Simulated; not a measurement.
The calculation's input:

```
crystal:
  lattice:
    - [5.6332473133, -5.6332473133, 5.6332473133]
    - [-5.6332473133, 5.6332473133, 5.6332473133]
    - [-5.6332473133, -5.6332473133, -5.6332473133]
  atoms:
    - { symbol: "Y", position: [0.25, 0.75, 0.0], spin: 0.2 }
    - { symbol: Zn, position: [0.5, 0.75, 0.75] }
    - { symbol: Zn, position: [0.75, 0.75, 0.5] }
    - { symbol: Zn, position: [0.0, 0.0, 1.0] }
    - { symbol: Zn, position: [0.25, 0.0, 0.75] }
    - { symbol: Zn, position: [0.0, 0.75, 0.25] }
    - { symbol: Zn, position: [0.75, 0.25, 0.0] }
    - { symbol: Zn, position: [0.5, 0.0, 0.5] }
    - { symbol: Zn, position: [0.75, 0.0, 0.25] }
    - { symbol: Zn, position: [0.0, 0.25, 0.75] }
    - { symbol: Zn, position: [0.5, 0.5, 0.0] }
    - { symbol: Zn, position: [0.25, 0.25, 0.5] }
    - { symbol: Zn, position: [0.75, 0.5, 0.75] }
    - { symbol: Zn, position: [0.5, 0.25, 0.25] }
    - { symbol: Zn, position: [0.0, 0.5, 0.5] }
    - { symbol: Zn, position: [0.25, 0.5, 0.25] }
    - { symbol: Se, position: [0.25, 0.0, 0.0], spin: 0.2 }
    - { symbol: Se, position: [0.5, 0.0, 0.75] }
    - { symbol: Se, position: [0.75, 0.0, 0.5] }
    - { symbol: Se, position: [0.0, 0.25, 0.0] }
    - { symbol: Se, position: [0.25, 0.25, 0.75] }
    - { symbol: Se, position: [0.0, 0.0, 0.25] }
    - { symbol: Se, position: [0.75, 0.5, 0.0] }
    - { symbol: Se, position: [0.5, 0.25, 0.5] }
    - { symbol: Se, position: [0.75, 0.25, 0.25] }
    - { symbol: Se, position: [0.0, 0.5, 0.75], spin: 0.2 }
    - { symbol: Se, position: [0.5, 0.75, 0.0], spin: 0.2 }
    - { symbol: Se, position: [0.25, 0.5, 0.5] }
    - { symbol: Se, position: [0.75, 0.75, 0.75] }
    - { symbol: Se, position: [0.5, 0.5, 0.25] }
    - { symbol: Se, position: [0.0, 0.75, 0.5] }
    - { symbol: Se, position: [0.25, 0.75, 0.25], spin: 0.2 }
  host:
    lattice:
      - [0.0, 2.8166236567, 2.8166236567]
      - [2.8166236567, 0.0, 2.8166236567]
      - [2.8166236567, 2.8166236567, 0.0]
    atoms:
      - { symbol: Zn, position: [0.0, 0.0, 0.0] }
      - { symbol: Se, position: [0.75, 0.75, 0.75] }
basis:
  ecutwfc: 420
  xc_grid: 2
kpoints:
  mp_grid: { grid: [2, 2, 2], shift: [0.5, 0.5, 0.5] }
hamiltonian:
  xc: pbesol
scf:
  occupations: { method: gaussian, width: 0.02 }
  lower_state_search: "off"
output:
  forces: true
  stress: false
  eigenvalues: true
  populations: true
  charged_corrections:
    defect_position: [0.25, 0.75, 0.0]
    epsilon: [[10.3105, 0.0, 0.0], [0.0, 10.3105, 0.0], [0.0, 0.0, 10.3105]]
  write_density: true
  write_potential: true
  elf: true
  volumetric_format: npy
magnetization:
  spin_polarized: true
relax:
  adjacent_minimum: "off"
  f_tol: 0.03
  max_steps: 40
```

Command:

```sh
dft run input.yaml --threads 8 --pin off --max-ram 16384MiB --backend cpu --events-out ev --progress --plain --runs-dir out
```

The fields are those of the run's last geometry, not of the input's.

Spin-polarised.

The calculation used DFT PBEsol, scalar-relativistic, plane waves, PAW.

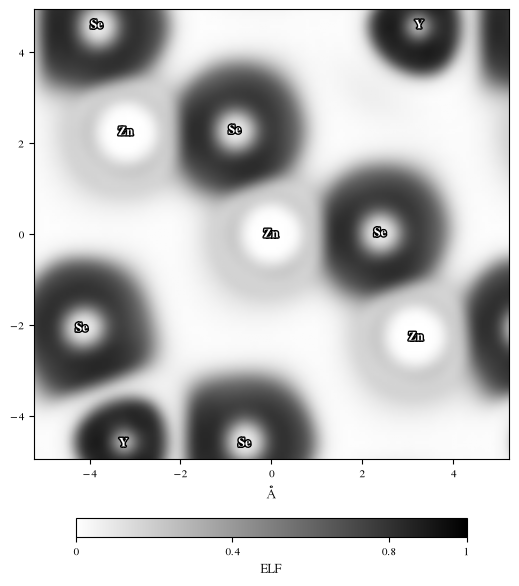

YZn$_{15}$Se$_{16}$ (cell with a defect). ELF on the (010) plane of the calculation cell.

In a PAW calculation such maps are meaningful between the atoms, not at the nuclei.

Interpret the plot.

The section cuts through Y, Zn and Se sites. Zn–Se (2.42 Å): the ELF is about 0.60 at the midpoint. Y–Se (2.69 Å): the ELF is about 0.40 at the midpoint. The features right at Y lie inside the PAW spheres, where the map follows smoothed inner orbitals and isn't to be read closely.

Does the calculation give a band gap?

It has no gap at the Fermi level in this calculation.

Run time: the PBEsol relaxation behind this (32 atoms in its input) took 3.2 min (wall time) on 8 threads of Arm Neoverse V1, with a peak memory of 3.9 GiB. The machine was shared, and the program was a development build.
